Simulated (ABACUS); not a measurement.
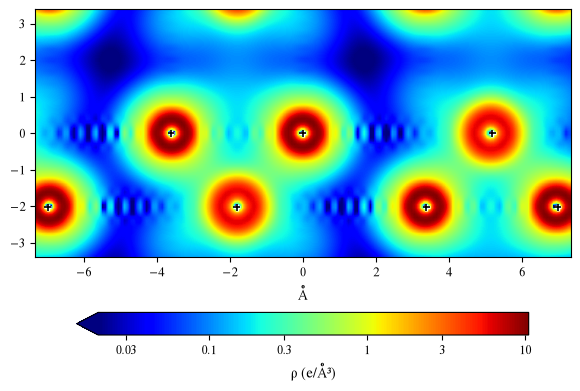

The valence charge density (pseudo) on a plane through atoms (crosses mark nuclei in the plane).

Method: ABACUS 3.10.1, Kohn-Sham DFT of a periodic cell, PBE, PseudoDojo NC SR 0.4.1 PBE standard.

Candidates:
A. Te2Mo, a = 3.52 Å, b = 3.52 Å, c = 13.97 Å, α = 90.00°, β = 90.00°, γ = 120.00°. Space group P6₃/mmc; computed pressure about 3 GPa in this cell.
B. TiPbO3, a = 3.97 Å, b = 3.97 Å, c = 3.97 Å, α = 90.00°, β = 90.00°, γ = 90.00°. Space group P1; a structure from a database of computed crystals, not necessarily the ambient phase; changed on purpose from its base cell (atoms moved at random by about 0.05 A); not relaxed (largest force 0.4 eV/Å).
C. Fe, a = 2.48 Å, b = 2.49 Å, c = 2.51 Å, α = 108.44°, β = 110.59°, γ = 108.54°. Space group P-1; changed on purpose from its base cell (cell strained at random at fixed volume); computed pressure about −5 GPa in this cell; spin-polarised.

Which system is this?

Answer. Candidate A: Te2Mo on the (110) plane of the conventional cell, which holds Te and Mo. Te–Mo (2.72 Å): the density is about 0.45 e/Å³ at the midpoint.

Time and hardware: 3 timed runs behind this (PBE single point) needed 58 s to 7.7 min of wall time each, on 4 MPI ranks of AMD EPYC 9R45 (Zen 5) or Intel Xeon Platinum 8259CL (Skylake/Cascade Lake). Launch command: `OMP_NUM_THREADS=1 mpirun -np 4 abacus > log`. The hosts were shared with other jobs.
